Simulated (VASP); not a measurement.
# Energy of MgTe along an even scaling of the cell

System: MgTe (P6₃/mmc, 4 atoms in the cell).
Method: Kohn-Sham DFT of a periodic cell, PBE, VASP PAW PBE potentials, recommended, no spin polarisation (VASP 6.6.1).

The 7 runs differ only in the geometry, by an even scaling of the cell at fixed fractional positions. The structure derives from a Materials Project entry.

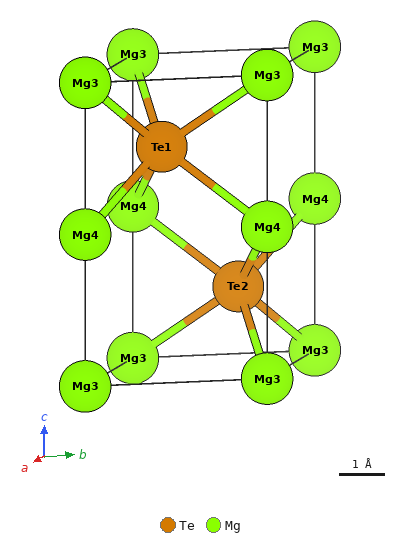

Figure 1. The structure of run 4 (ball-and-stick view of the cell of the calculation, seen slightly off an axis; atoms are numbered from 1 in the order of the input).

### INCAR of run 4
```
SYSTEM = MgTe
ALGO     = Normal         ! electronic algorithm
EDIFF    = 1E-7           ! SCF threshold, eV
ENCUT    = 520            ! plane-wave cutoff, eV
GGA      = PE             ! functional
ISIF     = 2              ! what is computed and relaxed
ISMEAR   = -1             ! smearing method
LASPH    = .TRUE.         ! aspherical terms in the spheres
LCHARG   = .FALSE.        ! write CHGCAR
LREAL    = .FALSE.        ! projectors in reciprocal space
LWAVE    = .FALSE.        ! write WAVECAR
NBANDS   = 16             ! bands
NELM     = 100            ! most SCF steps
PREC     = Accurate       ! precision mode
SIGMA    = 0.05           ! smearing width, eV
```

### KPOINTS of run 4
```
k-points
0
G
  7 7 4
  0 0 0
```

### POSCAR of run 4
```
MgTe
1.0
    4.2142942202      0.0000000000      0.0000000000
   -2.1071471101      3.6496858537      0.0000000000
    0.0000000000      0.0000000000      6.8621117800
Te Mg
2 2
Direct
    0.6666666667      0.3333333333      0.7500000000
    0.3333333333      0.6666666667      0.2500000000
    0.0000000000      0.0000000000      0.0000000000
    0.0000000000      0.0000000000      0.5000000000
```

Command:
```bash
cat potpaw_PBE.64/Te/POTCAR potpaw_PBE.64/Mg/POTCAR > POTCAR
mpirun -np 1 vasp_std > vasp.out
```

Run 2 has the same physical settings and fractional positions; its lattice vectors (Å) are:
```
   4.157337    0.000000    0.000000
  -2.078669    3.600360    0.000000
   0.000000    0.000000    6.769369
```

### Results, with one run withheld

```csv
run,volume per atom (Å³),"free energy per atom, from the lowest run given (meV)",pressure (GPa),gap on the mesh (eV)
1,24.803,20.85,3.91,1.05
2,25.331,?,?,?
3,25.859,3.29,1.50,1.05
4,26.386,0.04,0.48,1.04
5,26.914,0.00,−0.44,1.04
6,27.442,2.85,−1.28,1.03
7,27.969,8.30,−2.03,1.03
```

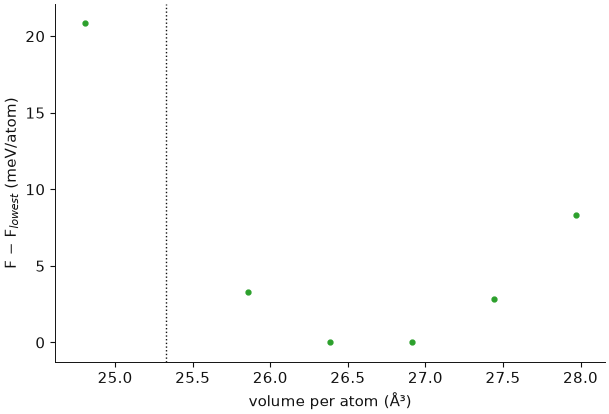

Figure 2. Free energy per atom of the runs given; the dotted line marks run 2.

What should run 2 give?

A cubic polynomial in V^(−2/3) (the Birch–Murnaghan form), fitted to the 6 runs given, misses them by under 0.01 meV per atom. With x = V^(−2/3) − 0.11243 Å⁻², it reads F = −0.26816 + 505.23 x + 6.9521e+05 x² + 6.1438e+05 x³ (meV per atom). At run 2 it gives 10.09 meV per atom, and the run itself gives 10.09. The slope of the fit gives a pressure −dF/dV of 2.64 GPa there, and the run prints 2.64 GPa. The fit has its minimum at 26.655 Å³ per atom, where V d²F/dV² gives 46.6 GPa. Cell shape and fractional positions are held, so this is the stiffness under even scaling; the relaxed bulk modulus wasn't computed.

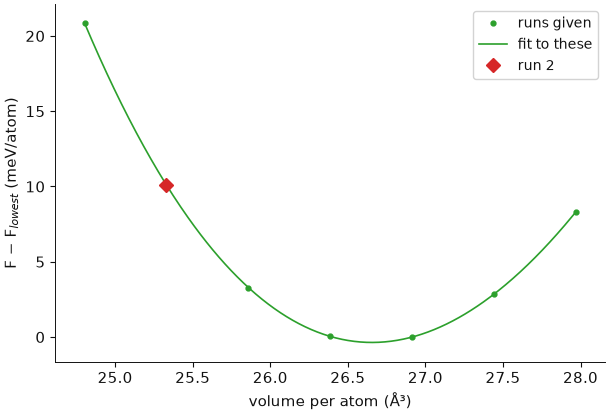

Figure 3. The fit and the withheld run.

### OSZICAR and lines of OUTCAR (run 2)
```
N       E                     dE             d eps       ncg     rms          rms(c)
DAV:   1     0.523199562820E+02    0.52320E+02   -0.54185E+03   768   0.776E+02
DAV:   2    -0.910900840988E+01   -0.61429E+02   -0.54889E+02  1056   0.119E+02
DAV:   3    -0.128615560337E+02   -0.37525E+01   -0.37361E+01  1048   0.310E+01
DAV:   4    -0.129174510786E+02   -0.55895E-01   -0.55892E-01   968   0.452E+00
DAV:   5    -0.129187363209E+02   -0.12852E-02   -0.12852E-02  1048   0.648E-01    0.484E+00
DAV:   6    -0.126390977559E+02    0.27964E+00   -0.26221E-01   920   0.224E+00    0.330E+00
DAV:   7    -0.125787042495E+02    0.60394E-01   -0.24914E-01  1008   0.221E+00    0.104E+00
DAV:   8    -0.125751690695E+02    0.35352E-02   -0.15479E-02   816   0.613E-01    0.334E-01
DAV:   9    -0.125752503063E+02   -0.81237E-04   -0.71100E-04  1024   0.155E-01    0.767E-02
DAV:  10    -0.125752447876E+02    0.55188E-05   -0.16831E-05   960   0.257E-02    0.290E-02
DAV:  11    -0.125752504521E+02   -0.56646E-05   -0.15161E-05   864   0.237E-02    0.193E-02
DAV:  12    -0.125752501931E+02    0.25906E-06   -0.28248E-07  1000   0.320E-03    0.932E-03
DAV:  13    -0.125752495803E+02    0.61282E-06   -0.17757E-07   664   0.204E-03    0.192E-03
DAV:  14    -0.125752495841E+02   -0.38183E-08   -0.29051E-08   480   0.828E-04
   1 F= -.12575250E+02 E0= -.12575249E+02  d E =-.118257E-05
[... from OUTCAR:]
  free energy    TOTEN  =       -12.57524958 eV
  energy without entropy =      -12.57524840  energy(sigma->0) =      -12.57524899
 E-fermi :   5.4673     XC(G=0):  -9.2140     alpha+bet :-10.4506
  free  energy   TOTEN  =       -12.5752495841 eV
  energy  without entropy=      -12.5752484015  energy(sigma->0) =      -12.57524899
```

Wall-clock times with 4 atoms in the input: PBE equation of state (6 runs), 25 to 32 s each; PBE single point, 35 s. They ran on one MPI rank of Intel Xeon Platinum 8488C (Sapphire Rapids). The times give a sense of scale, and aren't a controlled comparison. The hosts were shared, so the times are rough.
